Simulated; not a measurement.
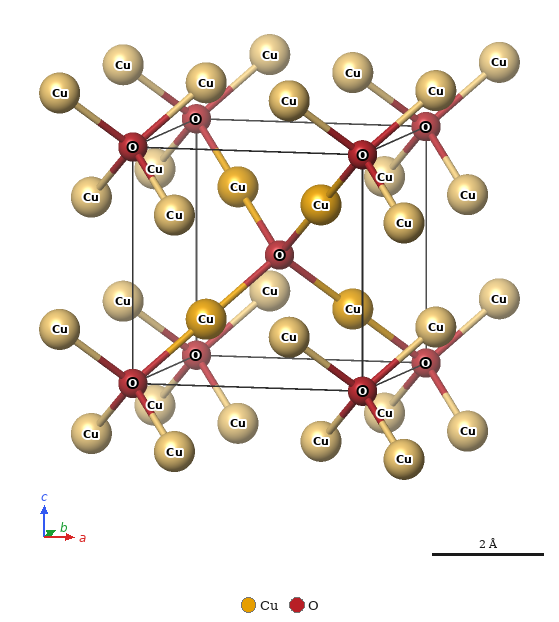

*The structure (ball-and-stick view of the cell of the calculation, seen slightly off an axis; neighbours outside the cell are drawn fainter).*

Near neighbours in the crystal (not all of them lie inside the picture): Cu has 2 O at 1.87 Å; O has 4 Cu at 1.87 Å.

Single-point calculation, with input and output: Cu2O

The run: single-point calculation of Cu2O (Pn-3m, 6 atoms in the cell). Method and program: DFT, PBE, plane waves, PAW.

The structure derives from an entry of the Crystallography Open Database.

## The input
```yaml
crystal:
  lattice:
    - [4.3123784588, 0.0, 0.0]
    - [0.0, 4.3123784588, 0.0]
    - [0.0, 0.0, 4.3123784588]
  atoms:
    - { symbol: Cu, position: [0.25, 0.25, 0.25] }
    - { symbol: Cu, position: [0.25, 0.75, 0.75] }
    - { symbol: Cu, position: [0.75, 0.75, 0.25] }
    - { symbol: Cu, position: [0.75, 0.25, 0.75] }
    - { symbol: O, position: [0.0, 0.0, 0.0] }
    - { symbol: O, position: [0.5, 0.5, 0.5] }
basis:
  ecutwfc: 420
kpoints:
  mp_grid: { grid: [8, 8, 8] }
hamiltonian:
  xc: pbe
scf:
  occupations: { method: gaussian, width: 0.02 }
  convergence: { dr2_threshold: -1.0e-06 }
  max_iter: 75
output:
  forces: true
  eigenvalues: true
  stress: true
```

Hardware: 1 thread of Arm Neoverse N1, 24 GiB of memory available, shared host.

Command:
```bash
dft run input.yaml --threads 1 --pin off --max-ram 2560MiB --backend cpu --events-out ev --progress --plain --runs-dir out
```

## The program's output
```
Error: invalid value for `scf.convergence.dr2_threshold`: must be finite and > 0; got -0.000001 eV
```

## Outcome

- outcome: refused by the program
- space group (tolerance 0.01 Å): Pn-3m (224)

## Diagnosis

A setting was made wrong on purpose: a threshold that can't be met (`scf.convergence.dr2_threshold`). The program refused the input: “invalid value for `scf.convergence.dr2_threshold`: must be finite and > 0; got -0.000001 eV”

Cost: the run behind this (6 atoms in its input) lasted 0.03 s of wall time on one thread of Arm Neoverse N1. The machine was shared, so the time is rough. The program was a development build.
